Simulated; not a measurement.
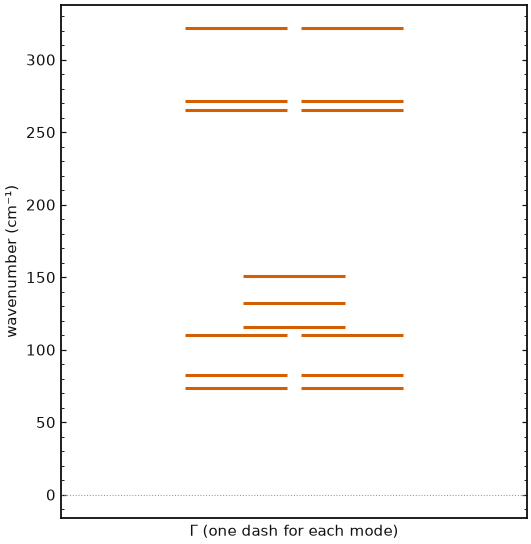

Plotted: zone-centre optical phonon frequencies (the three acoustic modes are left out).

How it was computed, with an electronic-structure code: harmonic phonon frequencies at the zone centre with atoms at rest in the given cell, without the long-range term of polar modes, the three translations left out, imaginary frequencies are negative; plane waves with PAW datasets, Γ-centred k mesh. Level: PBEsol, no spin polarisation.

> For which of these solids was it computed?
A. PtSe₂, P-3m1 (No. 164), 19.4 Å³/atom
B. WC, P-6m2 (No. 187), 10.5 Å³/atom
C. Hf₂S, P6_3/mmc (No. 194), 18.9 Å³/atom

C, Hf₂S: modes from 73.5 to 322.5 cm⁻¹. The others give: PtSe₂, modes from 158.6 to 215.8 cm⁻¹; WC, modes from 564.6 to 603.2 cm⁻¹.

For Hf₂S, limits of the calculation: metal sensitive to the k mesh.

For PtSe₂, limits of the calculation: metal sensitive to the k mesh.

For WC, limits of the calculation: metal sensitive to the k mesh.

Timing: 3 timed runs behind this (PBEsol phonon) needed 40 s to 6.2 min of wall time each, on 1 to 2 threads of various Intel Xeon processors. The hosts were shared, and the program was a development build.
